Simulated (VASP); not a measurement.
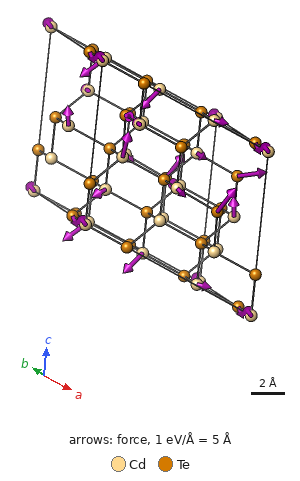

Starting geometry of a defect cell of composition Cd15Te16 with the computed forces as purple arrows. Style: ball-and-stick. Shown: the cell of the calculation, from a free direction.

The run lets the atoms move in a fixed cell.

The calculation used Kohn-Sham DFT of a periodic cell, PBE, VASP PAW PBE potentials, recommended in VASP 6.6.1.

Input file:
```
SYSTEM = Cd15Te16
  PREC = Normal
  ENCUT = 450
  EDIFF = 1E-6
  ISMEAR = 0
  SIGMA = 0.01
  LREAL = Auto
  LASPH = .True.
  NELM = 150
  ALGO = Normal
  ISIF = 2
  LWAVE = .False.
  LCHARG = .False.
  ISPIN = 2
  MAGMOM = 0 0 0 0 0 0 0 0 0 0 0 0 0 0 0 0.25 0 0 0 0.25 0 0.25 0 0 0 0 0 0 0 0 0.25
  LORBIT = 11
  GGA = PE
  IBRION = 2
  NSW = 70
  EDIFFG = -0.025
  AMIX = 0.2
  BMIX = 1E-4
  AMIX_MAG = 0.8
  BMIX_MAG = 1E-4
  ICORELEVEL = 1
  NELECT = 277.0
  ISYM = 0
  LUSENCCL = .False.
```

Launched with:
```bash
cat potpaw_PBE.64/Cd/POTCAR potpaw_PBE.64/Te/POTCAR > POTCAR
mpirun -np 1 vasp_std > vasp.out
```

Question: Is this structure relaxed? If not, where do the atoms go?

Answer: It isn't relaxed: the largest force vector, on a Te atom, is 0.47 eV/Å. The final displacements follow the starting forces only in part (cosine between the two patterns 0.68). Over 36 geometry steps the energy falls by 0.250 eV per cell of the calculation. The largest force component goes from 0.41 to 0.017 eV/Å. The largest move is that of a Te atom, 0.23 Å roughly along [3 2 3]. By element the largest moves are Te 0.23 Å, Cd 0.13 Å. The cell doesn't change. Near-neighbour distances that change, for instance: Cd–Te 2.944 → 2.842 Å, Cd–Te 2.917 → 2.838 Å, Cd–Te 2.794 → 2.839 Å, Cd–Te 2.868 → 2.906 Å. Bond angles that change, for instance: Cd–Te–Cd 112.4° → 105.1°, Te–Cd–Te 108.0° → 115.2°, Cd–Te–Cd 110.5° → 104.1°. It ran on 1 × NVIDIA H100 80GB with 1 thread of AMD EPYC 7R13 Processor (Zen 3), on a shared host.

The PBE relaxation behind this (31 atoms in its input) took 2.4 h of wall time on one NVIDIA H100 GPU, with one MPI rank of AMD EPYC 7R13 (Zen 3). The machine and GPU were shared with other jobs, which can slow a run.
